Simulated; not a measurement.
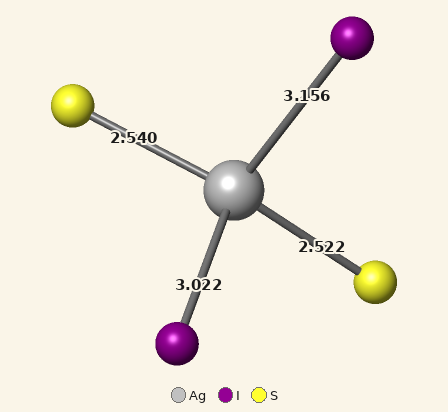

The surroundings of site Ag1 (at 0.051, 0.461, 0.479) in Ag3SI (R3), with bond lengths in Å.

Origin of the cell: a calculation's input that goes back to an entry of the Crystallography Open Database (an earlier step may have relaxed or displaced it).

```xyz
15
Lattice="6.8834 0.0000 0.0000 -3.4417 5.9612 0.0000 0.0000 0.0000 8.4304" Properties=species:S:1:pos:R:3 pbc="T T T"
Ag   -1.2373    2.7511    4.0382
Ag    1.6778    3.5141    4.0382
Ag   -0.4405    5.6572    4.0382
S     0.0000    0.0000    0.2689
I     0.0000    0.0000    4.2152
Ag    2.2044    4.7381    6.8483
Ag   -1.7639    5.5012    6.8483
Ag   -0.4405    1.6830    6.8483
S     3.4417    1.9871    3.0791
I     3.4417    1.9871    7.0253
Ag    2.2044    0.7640    1.2280
Ag    5.1195    1.5271    1.2280
Ag    3.0012    3.6701    1.2280
S     0.0000    3.9741    5.8892
I     0.0000    3.9741    1.4051
```

Bond valence s = exp((R0 − d)/b), R0 fitted to published crystal structures with b = 0.37 Å; R0 in Å: Ag+–I 2.343; Ag+–S 2.110.

### Calculate the bond-valence sum of Ag1 from the bonds drawn.

1 × 0.328 + 1 × 0.313 + 1 × 0.160 + 1 × 0.111 = 0.91 v.u., against a formal valence of 1: a close match.

### And over the whole structure?

| site | x, y, z | formal valence | bond-valence sum | difference |
| --- | --- | --- | --- | --- |
| Ag1 | 0.051, 0.461, 0.479 | +1 | 0.95 | -0.05 |
| S1 | 0.000, 0.000, 0.032 | −2 | 1.93 | -0.07 |
| I1 | 0.000, 0.000, 0.500 | −1 | 0.92 | -0.08 |

These sums include all anions within 5 Å. The global instability index (root mean square of the differences over all atoms) is 0.06 v.u.: little strain. The cell was not relaxed for this table, and a volume that is off by a few per cent shifts all sums together.

Cost: the PBE single point behind this (5 atoms in its input) needed 39 s of wall time on one thread (processor not recorded). Launch command: `dft run input.yaml --threads 1 --pin off --max-ram 1228MiB --backend cpu --events-out ev --progress --plain --runs-dir out`. The program was a development build.
